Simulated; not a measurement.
# TiC (P1): convergence with xc grid

Aim: find how far xc grid must go before the results for TiC settle, at LDA. This setting moves, with any that are tied to it; all else stays.

All numbers are computed with an electronic-structure code; they aren't measurements. Logs are shortened: lines on timing, memory, paths and dates and some standing lists are left out, and cuts for length are marked.

## Step 1: The cell of the first run

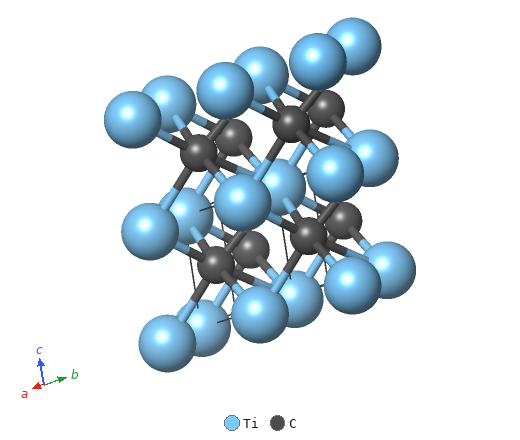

The structure, seen slightly off an axis (titanium blue, carbon dark grey).

The cell is a database's computed one.

The cell isn't the ideal one: atoms moved at random, drawn with an rms of 0.1 Å.

## Step 2: With xc grid 1

input.yaml

```yaml
crystal:
  lattice:
    - [0.0, 2.1657188437, 2.1657188437]
    - [2.1657188437, 0.0, 2.1657188437]
    - [2.1657188437, 2.1657188437, 0.0]
  atoms:
    - { symbol: Ti, position: [-0.038261, -0.004073, -0.007894] }
    - { symbol: C, position: [0.515814, 0.452573, 0.513912] }
kpoints:
  mp_grid: { grid: [7, 7, 7] }
scf:
  occupations: { method: fermi_dirac, width: 0.05 }
hamiltonian:
  xc: lda
  pseudopotentials: { kind: all_electron, lapw: { basis_error: 0.001 } }
output:
  forces: true
  stress: true
  eigenvalues: true
basis:
  xc_grid: 1
```

Potentials or basis: all-electron LAPW, scalar-relativistic.

Command:

```sh
dft run input.yaml --threads 1 --pin off --max-ram 3072MiB --backend cpu --events-out ev --progress --plain --runs-dir out
```

It took 32 s on 1 thread of Arm Neoverse V2, shared host; peak memory 0.38 GiB.

What came out:

```
Free energy            : -24214.7373 eV
Pressure               : -9.0 GPa
Largest force          : 1.486 eV/Å
Band gap on the k mesh : none (metal or under the smearing width)
```

## Step 3: With xc grid 2

input.yaml: that of step 2 with these lines changed.

```diff
@@ -20,2 +20,2 @@
 basis:
-  xc_grid: 1
+  xc_grid: 2
```

Potentials or basis: all-electron LAPW, scalar-relativistic.

Command:

```sh
dft run input.yaml --threads 1 --pin off --max-ram 3072MiB --backend cpu --events-out ev --progress --plain --runs-dir out
```

It took 32 s on 1 thread of Arm Neoverse V2, shared host; peak memory 0.38 GiB.

Results:

- Free energy: -24214.7373 eV
- Pressure: -9.0 GPa
- Largest force: 1.486 eV/Å
- Band gap on the k mesh: none (metal or under the smearing width)

## Step 4: With xc grid 3

input.yaml: that of step 3 with these lines changed.

```diff
@@ -20,2 +20,2 @@
 basis:
-  xc_grid: 2
+  xc_grid: 3
```

Command:

```sh
dft run input.yaml --threads 1 --pin off --max-ram 3072MiB --backend cpu --events-out ev --progress --plain --runs-dir out
```

It took 32 s on 1 thread of Arm Neoverse V2, shared host; peak memory 0.39 GiB.

It converged, with:

```
Free energy            : -24214.7373 eV
Pressure               : -9.0 GPa
Largest force          : 1.486 eV/Å
Band gap on the k mesh : none (metal or under the smearing width)
```

## Step 5: With xc grid 4

input.yaml: that of step 4 with these lines changed.

```diff
@@ -20,2 +20,2 @@
 basis:
-  xc_grid: 3
+  xc_grid: 4
```

Potentials or basis: all-electron LAPW, scalar-relativistic.

Command:

```sh
dft run input.yaml --threads 1 --pin off --max-ram 3072MiB --backend cpu --events-out ev --progress --plain --runs-dir out
```

Log:

```text
Warning: RAYON_NUM_THREADS=1 ignored (pool sized by the plan → 1); use --threads N
LAPW: plane waves up to 9.705 Å⁻¹, error target 1.0e-3 eV per atom; small_component_spin mean_spin; C in spheres of 0.874 Å, 6 of its electrons in bands, Dirac shells []; Ti in spheres of 1.128 Å, 20 of its electrons in bands, Dirac shells [] (how accurate: hamiltonian.pseudopotentials.lapw.basis_error, Limitations)
Engine: dft, aarch64-unknown-linux-gnu
Pseudopotentials: kind: all_electron
Pseudopotential: Ti, LAPW, valence charge 20, lapw/all_electron/scalar/gaussian/Ti, Koelling and Harmon's equation, gaussian nucleus
Pseudopotential: C, LAPW, valence charge 6, lapw/all_electron/scalar/gaussian/C, Koelling and Harmon's equation, gaussian nucleus
Functional definition: SPW92
  exchange = slater_x
  correlation = pw_c
Crystal: 2 atoms, lattice volume = 20.316 Å³
Basis set: ecut = 358.879857516575 eV, 331 PW (Γ), exchange–correlation at level 4
Bands: 17, of which v1, the nominal top of the filled ones, is band 13 counted from 1 (12 counted from 0)
Symmetry: 1 space group operations
Space group: P1 (ITA 1), of the structure as read, at distance tolerance 2.7e-5 Å
k-points: 172 of 343 (time reversal used)
Non-local potential: Ti, projectors of the file, none
Non-local potential: C, projectors of the file, none
Initial density: superposition of atomic densities (chi_scale 0.1, normalization cell, long waves kept (reshape's long-wave potential 0.00 eV rms))
Initial wavefunctions: plane waves of lowest kinetic energy (no species holds an atomic orbital)
Functional: x = slater, c = lda
iter 1 solved again at ethr=2.81e-2 eV; its pass at ethr=1.00e-1 eV (dr2=7.32e0 eV) is discarded
SCF iter   1: F=—  HF=-24217.090373 eV  |F-HF|=—  |Δ(HF+E_count)|=         —  Δρ=1.68e-1  dr2=7.32e0  ethr=2.81e-2  ⟨swp⟩=2.0  Hψ=17958  notcnv=0
preconditioner: auto → none  [insulator: Δε(μ)=0.669 eV  Ē_g=20.440 eV  σ=0.050 eV  W_gap=0.51  n_scr=8 (ndim 8)  ℏωp=30.8 eV  f_vac=0.000  D(μ)=0.13/eV (n_scr^D=0)  ε∞_Penn≈3.3]
SCF iter   2: F=—  HF=-24218.185088 eV  |F-HF|=—  |Δ(HF+E_count)|=    1.09e0  Δρ=1.97e-1  dr2=9.88e0  ethr=2.81e-2  ⟨swp⟩=3.0  Hψ=9343  notcnv=0
iter 3 solved again at ethr=8.70e-4 eV; its pass at ethr=2.81e-2 eV (dr2=2.26e-1 eV) is discarded
SCF iter   3: F=—  HF=-24214.835163 eV  |F-HF|=—  |Δ(HF+E_count)|=    3.35e0  Δρ=3.41e-2  dr2=2.26e-1  ethr=8.70e-4  ⟨swp⟩=2.0  Hψ=14626  notcnv=0
SCF iter   4: F=—  HF=-24214.743020 eV  |F-HF|=—  |Δ(HF+E_count)|=         —  Δρ=1.12e-2  dr2=1.42e-2  ethr=8.69e-4  ⟨swp⟩=3.0  Hψ=9345  notcnv=0
the basis was enlarged: its passes take 157.3 KiB over the memory plan, 1 of 1 planned eigensolver slots
SCF iter   5: F=—  HF=-24214.738674 eV  |F-HF|=—  |Δ(HF+E_count)|=   4.35e-3  Δρ=3.54e-3  dr2=3.13e-3  ethr=5.45e-5  ⟨swp⟩=2.0  Hψ=8905  notcnv=0
SCF iter   6: F=—  HF=-24214.737548 eV  |F-HF|=—  |Δ(HF+E_count)|=   1.13e-3  Δρ=1.18e-3  dr2=3.22e-4  ethr=1.20e-5  ⟨swp⟩=2.0  Hψ=8261  notcnv=0
SCF iter   7: F=—  HF=-24214.737324 eV  |F-HF|=—  |Δ(HF+E_count)|=   2.24e-4  Δρ=3.56e-4  dr2=2.32e-5  ethr=1.24e-6  ⟨swp⟩=2.0  Hψ=8261  notcnv=0
SCF iter   8: F=—  HF=-24214.737295 eV  |F-HF|=—  |Δ(HF+E_count)|=   2.89e-5  Δρ=1.46e-4  dr2=3.76e-6  ethr=8.94e-8  ⟨swp⟩=2.2  Hψ=8302  notcnv=0
SCF iter   9: F=—  HF=-24214.737290 eV  |F-HF|=—  |Δ(HF+E_count)|=   4.95e-6  Δρ=4.07e-5  dr2=2.95e-7  ethr=1.44e-8  ⟨swp⟩=2.7  Hψ=8433  notcnv=0
SCF iter  10: F=-24214.737290 eV  HF=-24214.737290 eV  |F-HF|=1.17e-9  |Δ(HF+E_count)|=   4.00e-7  Δρ=1.50e-6  dr2=3.09e-10  ethr=1.13e-9  ⟨swp⟩=3.0  Hψ=8716  notcnv=0
SCF 1 converged in 10 iterations: F = -24214.737290 eV  dr2 = 3.09e-10
SCF converged after 10 iterations
Free energy (F): -24214.737290 eV
Harris-Foulkes:  -24214.737290 eV  (|F-HF|=1.17e-9)
Internal energy: -24214.735616 eV  (E = F + TS)
E sigma→0 (E₀):  -24214.736453 eV
Entropy (-TS):   -0.001674 eV (-0.837 meV/atom)
Fermi energy:    14.795530 eV
--- Per-component energies (eV) ---
  E_band       = -4164.712292
  E_kinetic    = 24416.274748
  E_xc         = -1237.022590
  E_electrostatic = -47393.987774  (all electrons and nuclei)
  E_smearing   = -0.001674  (= −TS)
  E_closure    = 0.000000  (closes the sum)
  E_atoms      = -24195.367548  (free atoms, spherical and without spin; not in F)
  Σ components = -24214.737290   (vs F -24214.737290, Δ=0.00e0)
  Basis errors (estimates in eV, not in F): energy 3.8e-4 per atom: plane waves 3.5e-4 (2.0e-4 summed), levels above the bands 1.6e-31, relativity 8.8e-9, radial functions 3.2e-5, core shells 1.8e-11; eigenvalues (radial functions only) 1.8e-6; not estimated: angular momenta, meshes, grids; target (lapw.basis_error) 1.0e-3; muffin-tin radii C 0.874 Å, Ti 1.128 Å
--- Forces (eV/Å), atoms counted from 1 ---
  atom   1  Ti    -0.36825969     1.42858650     0.17818832
  atom   2  C      0.36826107    -1.42858848    -0.17818878
  max |Σ_I F_I| component: 1.98e-6 eV/Å
--- Stress (GPa, compression-positive) ---
      -11.096500       1.040549       0.228023
        1.040549      -4.210755      -0.524631
        0.228023      -0.524631     -11.627054
  P = ⅓ Tr σ = -8.9781 GPa (-89.781 kbar)
--- Band table (eV; the first three rows and the last of 172) ---
  k-point 0: bands = ["-514.3334", "-422.7787", "-422.7773", "-422.7582", "-246.9539", "-41.1208", "-17.4703", "-17.4686", "-17.4615", "2.6284", "14.7994", "14.8445", "15.1956", "15.4658", "16.4373", "17.2518", "17.3560"]
  k-point 1: bands = ["-514.3334", "-422.7787", "-422.7773", "-422.7582", "-246.9539", "-41.1062", "-17.5688", "-17.4797", "-17.4731", "3.0859", "13.3675", "14.1266", "14.6351", "15.7997", "15.9990", "17.0686", "19.1330"]
  k-point 2: bands = ["-514.3334", "-422.7787", "-422.7773", "-422.7582", "-246.9539", "-41.0732", "-17.7910", "-17.5019", "-17.4952", "4.3076", "11.3430", "12.8188", "13.0248", "16.6678", "16.7401", "17.7224", "21.2478"]
  k-point 171: bands = ["-514.3334", "-422.7787", "-422.7773", "-422.7582", "-246.9539", "-41.0373", "-17.9439", "-17.5905", "-17.5313", "5.9610", "9.4738", "11.8394", "12.1558", "17.5206", "17.6338", "18.7733", "21.7837"]
```

It took 33 s on 1 thread of Arm Neoverse V2, shared host; peak memory 0.39 GiB.

What came out:

| Property | Result |
| --- | --- |
| Free energy | -24214.7373 eV |
| Pressure | -9.0 GPa |
| Largest force | 1.486 eV/Å |
| Band gap on the k mesh | none (metal or under the smearing width) |

## Step 6: Summary

```
xc grid  energy less the tightest run, at zero smearing (meV/atom)  SCF cycles  CPU time (s)  peak memory (GiB)
      1                                                       0.00          10            32               0.38
      2                                                       0.00          10            32               0.38
      3                                                       0.00          10            32               0.39
      4                                                       0.00          10            33               0.39
```

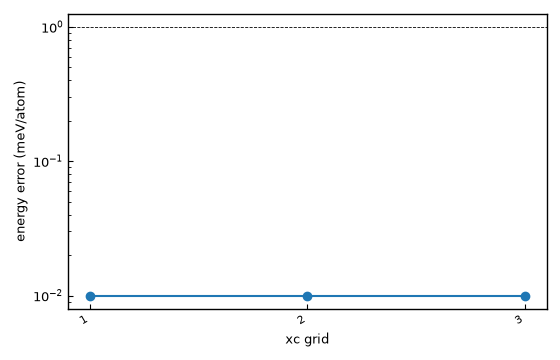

Size of the energy error against the tightest run, which is left out; errors under 0.01 meV/atom are drawn at 0.01, and the dashed line marks 1 meV/atom.

Against the tightest run, the energy stays within 1 meV/atom from 1 on. The tightest run that finished is the yardstick and may itself not be fully converged.

Caveats: the k mesh is thin for a metal, which can move the energy by tens of meV per atom.
